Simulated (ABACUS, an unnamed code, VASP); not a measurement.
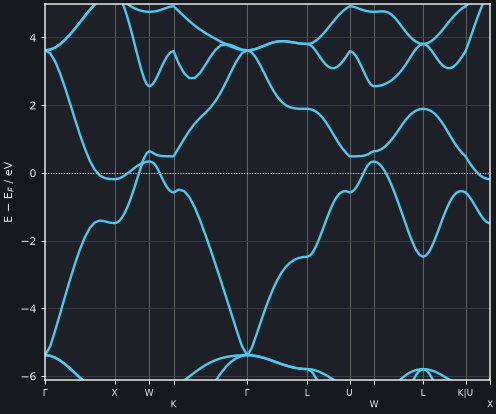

Band structure. Energies are counted from the Fermi level.

Which of these calculations gave it?
A. As, space group Cmce, 4 atoms in the primitive cell (a = 5.79 Å, b = 5.79 Å, c = 4.47 Å, α = 90.00°, β = 90.00°, γ = 143.29°); LDA
B. zincblende SiO, space group F-43m, 2 atoms in the primitive cell (cubic a = 4.867 Å); PBE
C. fluorite-type HfO₂, space group Fm-3m (No. 225), 3 atoms in the primitive cell (cubic a = 5.115 Å); HSE06

B. A metal: 2 bands cross the Fermi level along this path. The last band that the electron count would fill rises to 0.34 eV above the Fermi level at W, leaving holes there, and the next band dips to 0.19 eV below it at X, holding electrons: an overlap of 0.52 eV. Bands cross the Fermi level on Γ–X, X–W, W–K, U–W, W–L and U–X, and not on K–Γ, Γ–L, L–U and L–K. A face-centred cubic lattice: the path Γ–X–W–K–Γ–L–U–W–L–K|U–X runs through the special points of its Brillouin zone.

Computed with the unnamed code: PBE, SPMS NC, no spin polarisation, no spin-orbit coupling, 9×9×9 k mesh, 1034 eV cutoff, Fermi-Dirac smearing of 0.05 eV.

A semilocal functional can make such a compound a metal by letting its bands overlap. The k mesh is thin for a metal, so its Fermi level is uncertain. The cell was built by a generator and needn't be a form met in nature.

How long it took:

- unnamed code: 5.7 s of wall time on 2 threads of an Arm Neoverse V1, started by `dft run input.yaml --threads 2 --pin off --max-ram 5632MiB --backend cpu --events-out ev --progress --plain --runs-dir out`.

The time is that of one run on a shared host, so it is rough. A run may also have computed things that aren't shown. The unnamed code was a development build.
